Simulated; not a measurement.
## Electronic structure of CrSn5S12 (cell with a defect) in real space

Input

```
crystal:
  lattice:
    - [3.703124914, -6.4140004978, 0.0]
    - [-3.703124914, 0.0, 6.8276761428]
    - [-5.554687371, -3.2070002489, -6.8276761428]
  atoms:
    - { symbol: Cr, position: [0.6666666667, 0.6666666667, 0.6666666667], spin: 3.0 }
    - { symbol: Sn, position: [0.1666666667, 0.6666666667, 0.6666666667] }
    - { symbol: Sn, position: [0.8333333333, 0.3333333333, 0.3333333333] }
    - { symbol: Sn, position: [0.3333333333, 0.3333333333, 0.3333333333] }
    - { symbol: Sn, position: [0.5, 0.0, 0.0] }
    - { symbol: Sn, position: [0.0, 0.0, 0.0] }
    - { symbol: S, position: [0.424963887, 0.699855548, 0.4834055593] }
    - { symbol: S, position: [0.924963887, 0.699855548, 0.4834055593] }
    - { symbol: S, position: [0.5916305537, 0.3665222147, 0.150072226] }
    - { symbol: S, position: [0.0916305537, 0.3665222147, 0.150072226] }
    - { symbol: S, position: [0.2582972203, 0.0331888814, 0.8167388927] }
    - { symbol: S, position: [0.7582972203, 0.0331888814, 0.8167388927] }
    - { symbol: S, position: [0.7417027797, 0.9668111186, 0.1832611073] }
    - { symbol: S, position: [0.2417027797, 0.9668111186, 0.1832611073] }
    - { symbol: S, position: [0.9083694463, 0.6334777853, 0.849927774] }
    - { symbol: S, position: [0.4083694463, 0.6334777853, 0.849927774] }
    - { symbol: S, position: [0.575036113, 0.300144452, 0.5165944407] }
    - { symbol: S, position: [0.075036113, 0.300144452, 0.5165944407] }
  host:
    lattice:
      - [3.703124914, 0.0, 0.0]
      - [-1.851562457, 3.2070002489, 0.0]
      - [0.0, 0.0, 6.8276761428]
    atoms:
      - { symbol: Sn, position: [0.0, 0.0, 0.0] }
      - { symbol: S, position: [0.3333333333, 0.6666666667, 0.2164499887] }
      - { symbol: S, position: [0.6666666667, 0.3333333333, 0.7835500113] }
basis:
  ecutwfc: 420
  xc_grid: 2
kpoints:
  mp_grid: { grid: [3, 3, 3], shift: [0.0, 0.0, 0.0] }
hamiltonian:
  xc: pbe
scf:
  occupations: { method: gaussian, width: 0.01 }
output:
  forces: true
  stress: false
  eigenvalues: true
  populations: true
  charged_corrections:
    defect_position: [0.66666667, 0.66666667, 0.66666667]
    epsilon: [[16.679, 0.0, 0.0], [0.0, 16.679, 0.0], [0.0, 0.0, 3.6595]]
  write_density: true
  write_potential: true
  elf: true
  volumetric_format: npy
magnetization:
  spin_polarized: true
relax:
  adjacent_minimum: "off"
  f_tol: 0.025
  max_steps: 45
```

Launched as:

```sh
dft run input.yaml --threads 4 --pin off --max-ram 10240MiB --backend cpu --events-out ev --progress --plain --runs-dir out
```

The fields are those of the relaxed geometry.

Spin-polarised.

These are results of DFT PBE, scalar-relativistic, plane waves, PAW, not measurements.

In a PAW calculation such maps are meaningful between the atoms, not at the nuclei.

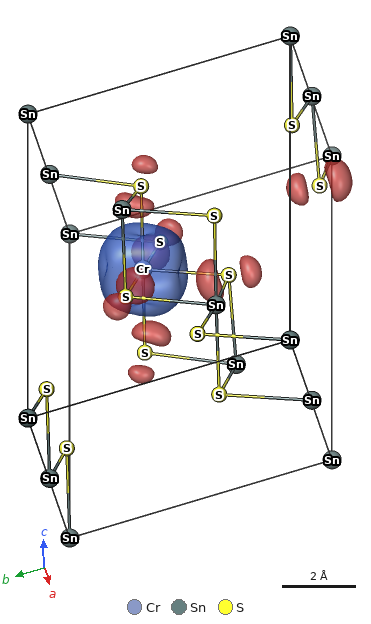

Figure 1. Isosurfaces of the spin density at +0.03 (blue) and −0.03 e/Å³ (red), seen at an oblique angle. Sticks mark near contacts.

> Which atoms carry the moments, and with what signs?

The largest spin moments sit on Cr: +2.3 μB in one cell of 18 atoms, with smaller moments on S (up to −0.09 μB): a single local moment. The cell of the calculation (18 atoms) carries 2.0 μB of net spin moment.

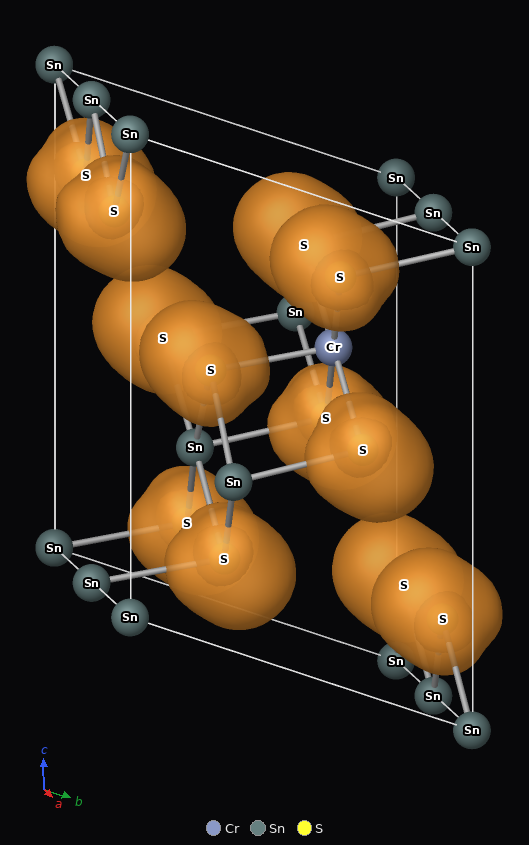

Figure 2. Isosurface of the ELF at 0.75 (orange), seen slightly off an axis. Only the valence region is drawn (cores and ρ < 0.01 e/Å³ removed). Sticks mark near contacts.

> What do the ELF domains correspond to?

At this value the surface marks out twelve regions wrapped around S (the valence shell of each), counted in one cell of 18 atoms. Any copies at cell faces, edges or corners count once. Along the contacts the grid gives the following. Cr–S (2.41 Å): the ELF peaks at about 0.90 in the valence shell of S, 0.8 Å from its nucleus, and is about 0.60 at the midpoint. Sn–S (2.58 Å): the ELF peaks at about 0.85 in the valence shell of S, 0.8 Å from its nucleus, and is about 0.55 at the midpoint.

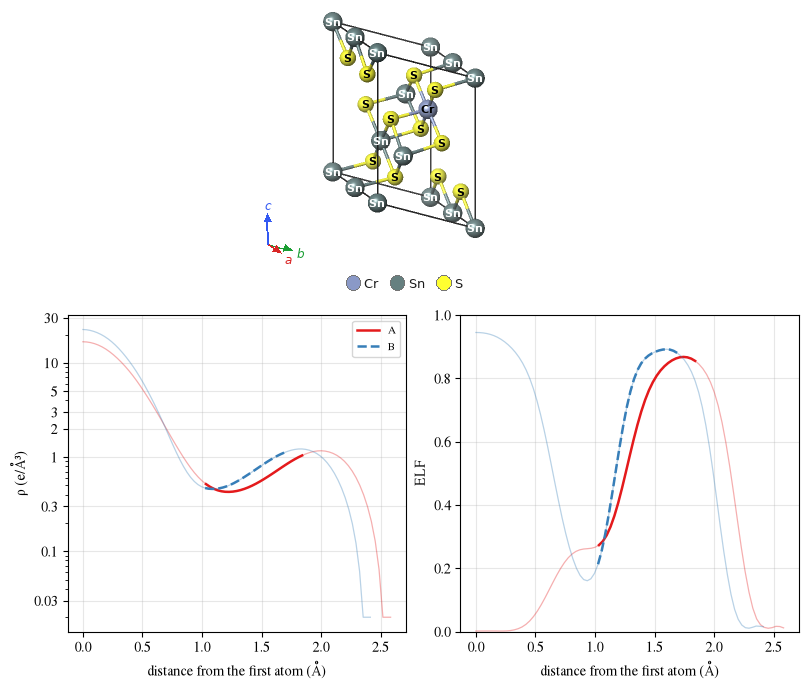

Figure 3. Valence electron density and ELF along straight lines between neighbouring atoms. Thin, pale parts lie inside the atomic spheres. The structure is drawn too.

> Which curve belongs to which contact (Cr–S and Sn–S)? The first atom named is at distance zero.

Curve A: Sn–S (2.58 Å): ρ at the midpoint is about 0.44 e/Å³; the ELF peaks at about 0.85 in the valence shell of S, 0.8 Å from its nucleus, and is about 0.55 at the midpoint. Curve B: Cr–S (2.41 Å): the density is about 0.49 e/Å³ at the midpoint; the ELF peaks at about 0.90 in the valence shell of S, 0.8 Å from its nucleus, and is about 0.60 at the midpoint.

> Metal or insulator at this level of theory?

It is gapless in this calculation (a metal or semimetal).

The PBE relaxation behind this (18 atoms in its input) took 4.4 min of wall time on 4 threads of Intel Xeon at 2.5 GHz (Skylake/Cascade Lake), with a peak memory of 2 GiB. The machine was shared, so the time is rough. The program was a development build.
